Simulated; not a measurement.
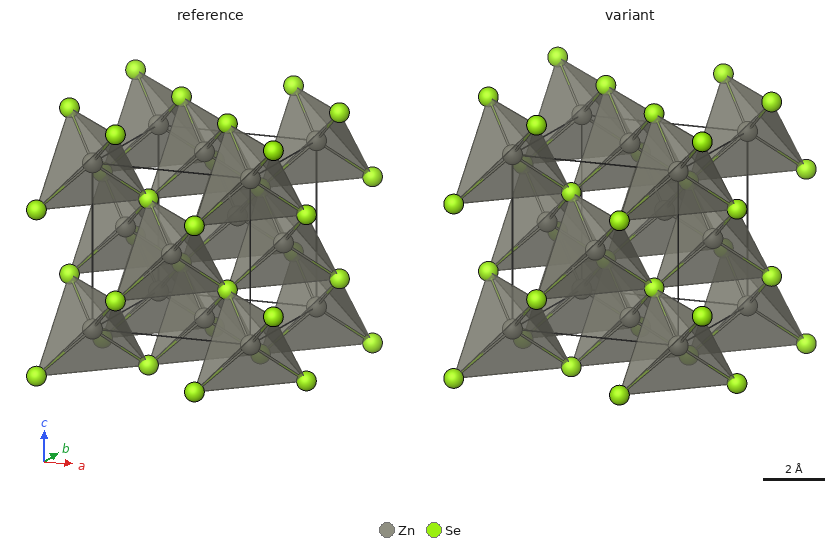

Left: a symmetric starting cell of ZnSe (made from another compound by putting Zn in place of Mg). Right: the same structure after one change, at the same scale. The picture is a polyhedral view of the conventional cell (4 times the calculation's cell), seen slightly off an axis. Lengths and directions refer to the drawn axes.

Level of theory: DFT PBE, scalar-relativistic, plane waves, PAW. Settings: plane-wave cutoff 420 eV; k-point mesh 8 × 8 × 8; occupations gaussian; smearing width 0.02 eV; no spin polarisation.

Which change leads from the left to the right?

All lengths are scaled by +4.9 % (volume +15.5 %), the atoms keeping their fractional coordinates. No relaxation follows. The starting cell wasn't computed here and needn't be at equilibrium, so the pressure needn't be due to the change alone.

And its effect?

The pressure is −5.0 GPa (not all of it need come from the change, since the unchanged cell can be under pressure at this level too). All forces vanish by symmetry. Near-neighbour distances before and after: Se–Zn 2.459 → 2.580 Å. The space group stays F-43m (No. 216).

The PBE single point behind this (2 atoms in its input) took 5 s of wall time on one thread (processor not recorded). The command was `dft run input.yaml --threads 1 --pin off --max-ram 1331MiB --backend cpu --events-out ev --progress --plain --runs-dir out`. The program was a development build.
